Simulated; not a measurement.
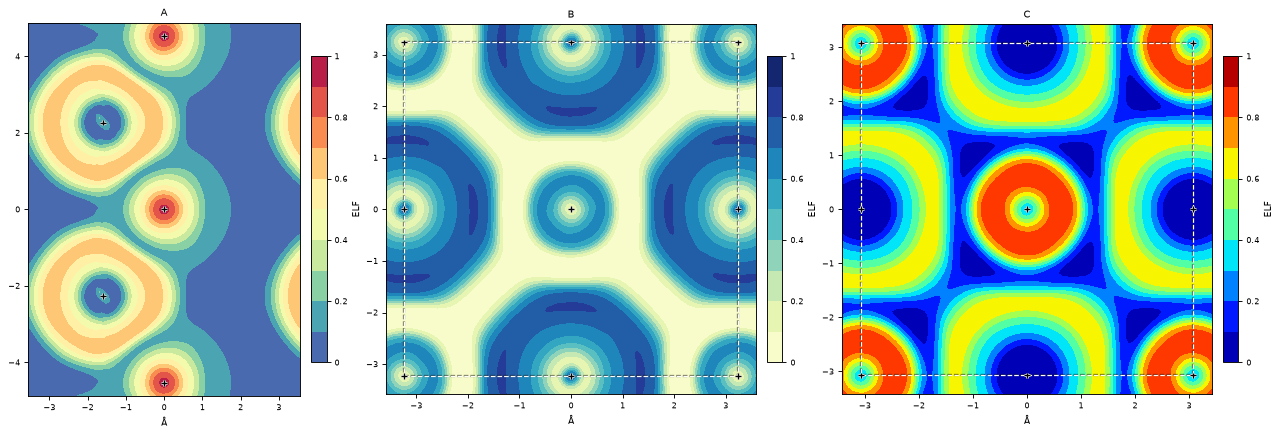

The electron localisation function of 3 systems, each on a plane through atoms (crosses mark nuclei in the plane).

All numbers below come from an electronic-structure code, DFT r2SCAN, scalar-relativistic, plane waves, PAW.

System 1: CdTe, the (011) plane of the conventional cell. Space group F-43m; computed pressure about 3 GPa in this cell.

```xyz
8
Lattice="6.4100 0.0000 0.0000 0.0000 0.0000 -6.4100 0.0000 6.4100 0.0000" Properties=species:S:1:pos:R:3 pbc="T T T"
Cd    3.2050    0.0000   -3.2050
Cd    0.0000    3.2050   -3.2050
Cd    0.0000    0.0000    0.0000
Cd    3.2050    3.2050    0.0000
Te    4.8075    1.6025   -4.8075
Te    1.6025    4.8075   -4.8075
Te    1.6025    1.6025   -1.6025
Te    4.8075    4.8075   -1.6025
```

System 2: YSb, the (001) plane of the conventional cell. Space group Fm-3m; changed on purpose from its base cell (volume × 0.97); computed pressure about 2 GPa in this cell.

```yaml
crystal:
  lattice:
    - [6.14666, 0.00000, 0.00000]
    - [0.00000, 6.14666, 0.00000]
    - [0.00000, 0.00000, 6.14666]
  atoms:
    - { symbol: Y, position: [0.50000, 0.00000, 0.00000] }
    - { symbol: Y, position: [0.00000, 0.50000, 0.00000] }
    - { symbol: Y, position: [0.00000, 0.00000, 0.50000] }
    - { symbol: Y, position: [0.50000, 0.50000, 0.50000] }
    - { symbol: Sb, position: [0.00000, 0.00000, 0.00000] }
    - { symbol: Sb, position: [0.50000, 0.50000, 0.00000] }
    - { symbol: Sb, position: [0.50000, 0.00000, 0.50000] }
    - { symbol: Sb, position: [0.00000, 0.50000, 0.50000] }
```

System 3: NaI, the (100) plane of the conventional cell. Space group Fm-3m.

Question: Match each panel to its system.

Answer: Panel A is system 1, CdTe: the plane holds Cd and Te. Cd–Te (2.78 Å): the ELF is about 0.50 at the midpoint and 0.15 at its lowest between the atoms. Panel B is system 3, NaI: the plane holds Na and I. Na–I (3.24 Å): the ELF peaks at about 0.80 in the valence shell of I, 1.3 Å from its nucleus, and falls to about 0 next to Na (a largely ionic contact). Panel C is system 2, YSb: the plane holds Y and Sb. Y–Sb (3.07 Å): the ELF peaks at about 0.65 in the valence shell of Sb, 1.3 Å from its nucleus, and drops to about 0.20 between the two atoms.

Run times: 3 timed runs behind this (r2SCAN single point; inputs of 2 atoms) took 11 to 26 s of wall time each, on one thread of Intel Xeon at 2.5 GHz (Skylake/Cascade Lake). Launch command: `dft run input.yaml --threads 1 --pin off --max-ram 2560MiB --backend cpu --events-out ev --progress --plain --runs-dir out`. The hosts were shared, and the program was a development build.
